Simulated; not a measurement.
**What a change does: single-point calculation on Ge**

System: Ge (4 atoms in the cell).
Method of the first run: DFT PBE, scalar-relativistic, plane waves, PAW, no spin polarisation.

The structure derives from a Materials Project entry. Text and figures count atoms from 1; the logs count them from 0 in places.

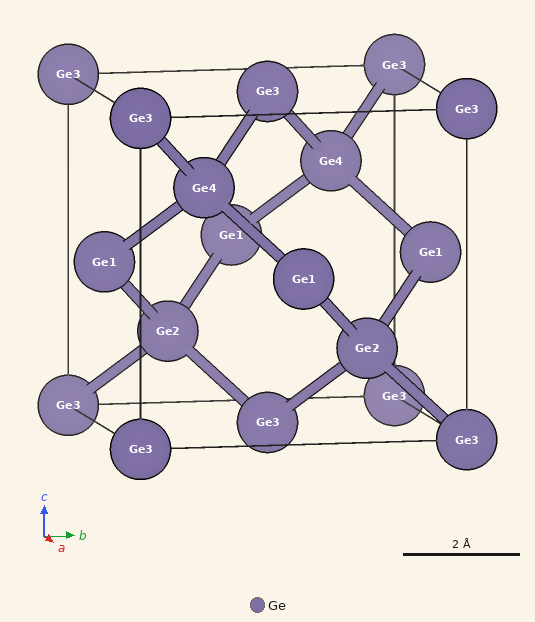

Fig. 1: The structure as given in the input (ball-and-stick view of the cell 2 times as large as that of the calculation, set on its symmetry axes, seen slightly off an axis; atoms are numbered from 1 in the order of the input).

The input, the first run:
```yaml
crystal:
  lattice:
    - [2.8798158576, 2.8798158576, 0.0]
    - [-2.8798158576, 2.8798158576, 0.0]
    - [0.0, 0.0, 5.7596317151]
  atoms:
    - { symbol: Ge, position: [0.5, 0.5, 0.5] }
    - { symbol: Ge, position: [0.5, 0.0, 0.25] }
    - { symbol: Ge, position: [0.0, 0.0, 0.0] }
    - { symbol: Ge, position: [0.0, 0.5, 0.75] }
basis:
  ecutwfc: 420
kpoints:
  mp_grid: { grid: [14, 14, 10] }
hamiltonian:
  xc: pbe
scf:
  occupations: { method: gaussian, width: 0.1 }
output:
  forces: true
  stress: true
  eigenvalues: true
```

Command:
```bash
dft run input.yaml --threads 1 --pin off --max-ram 2560MiB --backend cpu --events-out ev --progress --plain --runs-dir out
```

Hardware: 1 thread of Intel Xeon @ 2.50GHz (Skylake/Cascade Lake), 192 GiB of memory available, shared host.

Output, shortened to warnings, some set-up lines, iterations and results (the first run):
```
Basis set: ecut = 420 eV, 1875 PW (Γ), exchange–correlation on 60×60×80 points (8 copies of the dense FFT grid, shifted against one another)
Symmetry: 32 space group operations
k-points: 216 of 1960
Initial density: superposition of atomic densities (neutral atoms: chi_scale 0, normalization atom), corrected by the library's trained network
[...]
SCF iter   1: F=—  HF=-17179.937618 eV  |F-HF|=—  |Δ(HF+E_count)|=         —  Δρ=1.57e-3  dr2=2.95e-3  ethr=1.77e-3  ⟨swp⟩=5.8  Hψ=27725  notcnv=0
SCF iter   2: F=—  HF=-17179.936298 eV  |F-HF|=—  |Δ(HF+E_count)|=   1.32e-3  Δρ=1.24e-3  dr2=1.90e-3  ethr=5.28e-6  ⟨swp⟩=2.0  Hψ=13456  notcnv=0
SCF iter   3: F=—  HF=-17179.936249 eV  |F-HF|=—  |Δ(HF+E_count)|=   4.87e-5  Δρ=7.03e-4  dr2=8.64e-4  ethr=3.39e-6  ⟨swp⟩=2.7  Hψ=12286  notcnv=0
SCF iter   4: F=—  HF=-17179.936550 eV  |F-HF|=—  |Δ(HF+E_count)|=   3.00e-4  Δρ=4.23e-4  dr2=7.94e-5  ethr=1.54e-6  ⟨swp⟩=2.0  Hψ=8700  notcnv=0
SCF iter   5: F=—  HF=-17179.936544 eV  |F-HF|=—  |Δ(HF+E_count)|=   6.01e-6  Δρ=6.98e-5  dr2=6.37e-6  ethr=1.42e-7  ⟨swp⟩=2.0  Hψ=13024  notcnv=0
SCF iter   6: F=—  HF=-17179.936615 eV  |F-HF|=—  |Δ(HF+E_count)|=   7.15e-5  Δρ=3.82e-5  dr2=6.57e-7  ethr=1.14e-8  ⟨swp⟩=3.0  Hψ=13024  notcnv=0
SCF iter   7: F=—  HF=-17179.936616 eV  |F-HF|=—  |Δ(HF+E_count)|=   1.79e-7  Δρ=1.44e-5  dr2=8.34e-8  ethr=1.79e-10  ⟨swp⟩=5.3  Hψ=31181  notcnv=0
SCF iter   8: F=-17179.936616 eV  HF=-17179.936616 eV  |F-HF|=1.44e-8  |Δ(HF+E_count)|=   5.39e-8  Δρ=3.69e-6  dr2=5.55e-9  ethr=1.49e-10  ⟨swp⟩=4.0  Hψ=21622  notcnv=0
SCF 1 converged in 8 iterations: F = -17179.936616 eV  dr2 = 5.55e-9
SCF converged after 8 iterations
Free energy (F): -17179.936616 eV
Harris-Foulkes:  -17179.936616 eV  (|F-HF|=1.44e-8)
Internal energy: -17179.936141 eV  (E = F + TS)
E sigma→0 (E₀):  -17179.936378 eV
Entropy (-TS):   -0.000475 eV (-0.119 meV/atom)
Fermi energy:    7.891540 eV
--- Per-component energies (eV) ---
  E_band       = -630.579655
  E_kinetic    = 443.482664
  E_local      = -10034.467253  (includes V_loc(G=0)·N_el)
  E_nonlocal   = 1672.751265
  E_hartree    = 4397.289949
  E_xc         = -301.197039
  E_vxc        = -256.948160  (∫ρ·V_xc dr)
  E_paw        = -8078.527608  (= ΣΔE_a)
  E_vpaw       = -1249.988639  (= ΣTr[D̂ρ^β])
  E_aug_tail   = 0.001544  (compensation charges beyond the density's cutoff)
  E_ewald      = -5279.269663
  E_smearing   = -0.000475  (= −TS)
  E_closure    = -0.000000  (closes the sum)
  Σ components = -17179.936616   (vs F -17179.936616, Δ=0.00e0)
--- Forces (eV/Å), atoms counted from 1 ---
  atom   1  Ge     0.00000000     0.00000000    -0.00000000
  atom   2  Ge     0.00000000    -0.00000000     0.00000000
  atom   3  Ge     0.00000000    -0.00000000     0.00000000
  atom   4  Ge     0.00000000    -0.00000000    -0.00000000
  max |Σ_I F_I| component: 4.16e-17 eV/Å
--- Stress (GPa, compression-positive) ---
        0.048707       0.000000       0.000000
        0.000000       0.048707       0.000000
        0.000000       0.000000       0.045910
  P = ⅓ Tr σ = 0.0478 GPa (0.478 kbar)
```

For the second run the input was changed thus:
```diff
-    - [2.8798158576, 2.8798158576, 0.0]
-    - [-2.8798158576, 2.8798158576, 0.0]
-    - [0.0, 0.0, 5.7596317151]
+    - [3.052604809, 3.052604809, 0.0]
+    - [-3.052604809, 3.052604809, 0.0]
+    - [0.0, 0.0, 5.5083099474]
-  ecutwfc: 420
+  ecutwfc: "800 eV"
+  algorithm: density_mixing
```

Predict how the results change.

With the same functional and potentials, the second run lies 50.3 meV per atom higher (other lines of the input change too). The pressure goes from 0.05 to −3.50 GPa. The volume per atom goes from 23.88 to 25.66 Å³. The SCF takes 7 iterations against 8. The plane waves at Γ go from 1875 to 5225. On the same kind of shared host the second run took about 1.9 times as long.

Output, shortened to warnings, some set-up lines, iterations and results (the second run):
```
Basis set: ecut = 800 eV, 5225 PW (Γ), exchange–correlation on 80×80×108 points (8 copies of the dense FFT grid, shifted against one another)
Symmetry: 32 space group operations
k-points: 216 of 1960
Initial density: superposition of atomic densities (neutral atoms: chi_scale 0, normalization atom), corrected by the library's trained network
[...]
SCF iter   1: F=—  HF=-17179.736454 eV  |F-HF|=—  |Δ(HF+E_count)|=         —  Δρ=1.39e-3  dr2=2.22e-3  ethr=1.77e-3  ⟨swp⟩=5.6  Hψ=27930  notcnv=0
SCF iter   2: F=—  HF=-17179.735179 eV  |F-HF|=—  |Δ(HF+E_count)|=   1.28e-3  Δρ=9.41e-4  dr2=1.22e-3  ethr=3.97e-6  ⟨swp⟩=1.1  Hψ=9170  notcnv=0
SCF iter   3: F=—  HF=-17179.735442 eV  |F-HF|=—  |Δ(HF+E_count)|=   2.63e-4  Δρ=3.02e-4  dr2=1.14e-4  ethr=2.18e-6  ⟨swp⟩=2.1  Hψ=9137  notcnv=0
SCF iter   4: F=—  HF=-17179.735469 eV  |F-HF|=—  |Δ(HF+E_count)|=   2.78e-5  Δρ=1.48e-4  dr2=3.91e-5  ethr=2.03e-7  ⟨swp⟩=2.0  Hψ=12723  notcnv=0
SCF iter   5: F=—  HF=-17179.735487 eV  |F-HF|=—  |Δ(HF+E_count)|=   1.74e-5  Δρ=7.57e-5  dr2=7.42e-6  ethr=6.99e-8  ⟨swp⟩=2.0  Hψ=8721  notcnv=0
SCF iter   6: F=—  HF=-17179.735498 eV  |F-HF|=—  |Δ(HF+E_count)|=   1.12e-5  Δρ=1.58e-5  dr2=1.78e-7  ethr=1.33e-8  ⟨swp⟩=3.0  Hψ=13054  notcnv=0
SCF iter   7: F=-17179.735498 eV  HF=-17179.735498 eV  |F-HF|=1.01e-8  |Δ(HF+E_count)|=   5.79e-7  Δρ=3.88e-6  dr2=8.62e-9  ethr=1.79e-10  ⟨swp⟩=7.2  Hψ=27947  notcnv=0
SCF 1 converged in 7 iterations: F = -17179.735498 eV  dr2 = 8.62e-9
SCF converged after 7 iterations
Free energy (F): -17179.735498 eV
Harris-Foulkes:  -17179.735498 eV  (|F-HF|=1.01e-8)
Internal energy: -17179.734295 eV  (E = F + TS)
E sigma→0 (E₀):  -17179.734897 eV
Entropy (-TS):   -0.001203 eV (-0.301 meV/atom)
Fermi energy:    6.989783 eV
--- Per-component energies (eV) ---
  E_band       = -673.887780
  E_kinetic    = 439.558959
  E_local      = -10220.131028  (includes V_loc(G=0)·N_el)
  E_nonlocal   = 1670.990783
  E_hartree    = 4468.831251
  E_xc         = -299.358313
  E_vxc        = -254.391783  (∫ρ·V_xc dr)
  E_paw        = -8077.134810  (= ΣΔE_a)
  E_vpaw       = -1247.584091  (= ΣTr[D̂ρ^β])
  E_aug_tail   = 0.000071  (compensation charges beyond the density's cutoff)
  E_ewald      = -5162.491208
  E_smearing   = -0.001203  (= −TS)
  E_closure    = -0.000000  (closes the sum)
  Σ components = -17179.735498   (vs F -17179.735498, Δ=0.00e0)
--- Forces (eV/Å), atoms counted from 1 ---
  atom   1  Ge     0.00000000    -0.00000000    -0.00000000
  atom   2  Ge    -0.00000000     0.00000000     0.00000000
  atom   3  Ge    -0.00000000    -0.00000000    -0.00000000
  atom   4  Ge    -0.00000000    -0.00000000     0.00000000
  max |Σ_I F_I| component: 6.94e-18 eV/Å
--- Stress (GPa, compression-positive) ---
       -5.250466      -0.000000       0.000000
        0.000000      -5.250466       0.000000
        0.000000       0.000000      -0.001840
  P = ⅓ Tr σ = -3.5009 GPa (-35.009 kbar)
```

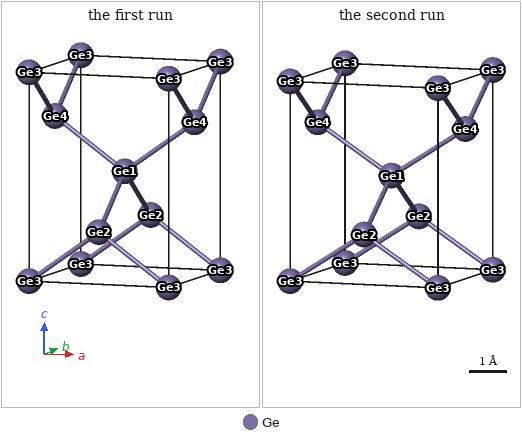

Fig. 2: The two input geometries at one scale (ball-and-stick view of the cell of the calculation, seen slightly off an axis). No atom moves by more than 0.005 Å relative to the cell. Cell: a = b 4.073 → 4.317 Å (+6.0 %), c 5.760 → 5.508 Å (−4.4 %). Volume +7.5 %. Among the contacts that change: Ge1–Ge2 2.494 → 2.560 Å.

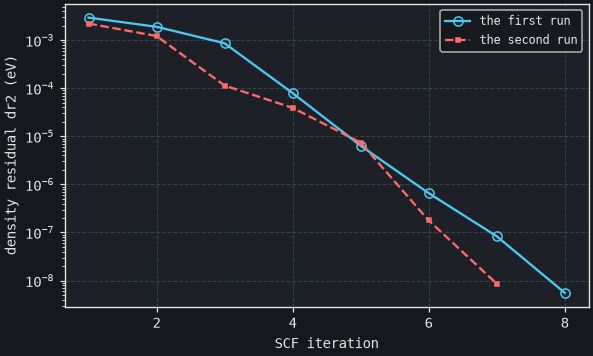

Fig. 3: Convergence of the two runs: density residual dr2 against the SCF iteration. The first run takes 8 iterations in all, and the second run takes 7.

The two runs side by side:

| quantity | the first run | the second run |
| --- | --- | --- |
| outcome | converged | converged |
| free energy per atom (eV) | −4294.9842 | −4294.9339 |
| gap on the mesh (eV) | 0.00 | 0.00 |
| pressure (GPa) | 0.05 | −3.50 |
| volume per atom (Å³) | 23.88 | 25.66 |
| largest force (eV/Å) | 0.000 | 0.000 |
| SCF iterations | 8 | 7 |
| irreducible k-points | 216 | 216 |
| plane waves at Γ | 1875 | 5225 |
| wall time (shared host) | 48 s | 93 s |
